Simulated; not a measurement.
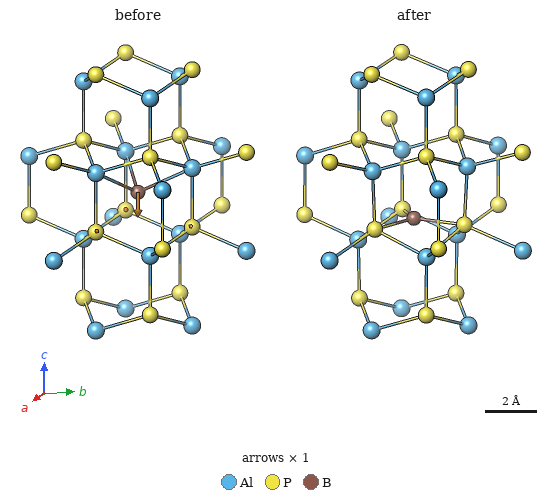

The structure of a defect cell of composition Al$_{36}$BP$_{36}$ (coarse preliminary run) before (left) and after (right) a relaxation, at one scale. The orange arrows give the displacements, at their true length.

Style: ball-and-stick. Shown: the atoms within 5.8 Å of the atom that moves most (axes of the cell of the calculation (origin shifted)), slightly off an axis.

Case: B interstitial, charge +0, atoms relaxed at the host's cell.

All numbers below come from an electronic-structure code, DFT PBE, scalar-relativistic, plane waves, PAW. Set-up: plane-wave cutoff 420 eV; k-point mesh 1 × 1 × 1; occupations gaussian; smearing width 0.01 eV; collinear spin; atoms relaxed in a fixed cell; force threshold 0.025 eV/Å; at most 45 steps.

### Summarise the run.

The largest move is that of the B atom, 1.06 Å along −c. Largest moves by element: B 1.06 Å, P 0.18 Å, Al 0.08 Å. The lattice vectors keep their values. Near-neighbour distances that change, for instance: Al–B 2.517 → 3.159 Å, B–P 2.571 → 2.088 Å, Al–P 2.382 → 2.572 Å, Al–P 2.392 → 2.370 Å. New near contacts form: B–P (2.57 → 2.09 Å). Bond angles that change, for instance: P–Al–P 109.4° → 98.4°, Al–P–Al 109.4° → 103.7°, Al–P–Al 109.6° → 113.9°. After 8 geometry steps the energy has fallen by 0.966 eV per cell of the calculation. The largest force component goes from 1.1 to 0.0077 eV/Å.

Timing: a run of the PBE relaxation behind this (73 atoms in its input) took 5.7 min (wall time) on 4 threads of Arm Neoverse N1, with a peak memory of 2.2 GiB. The command was `dft run input.yaml --threads 4 --pin off --max-ram 8192MiB --backend cpu --events-out ev --progress --plain --runs-dir out`. The machine was shared, so the time is rough. The program was a development build.
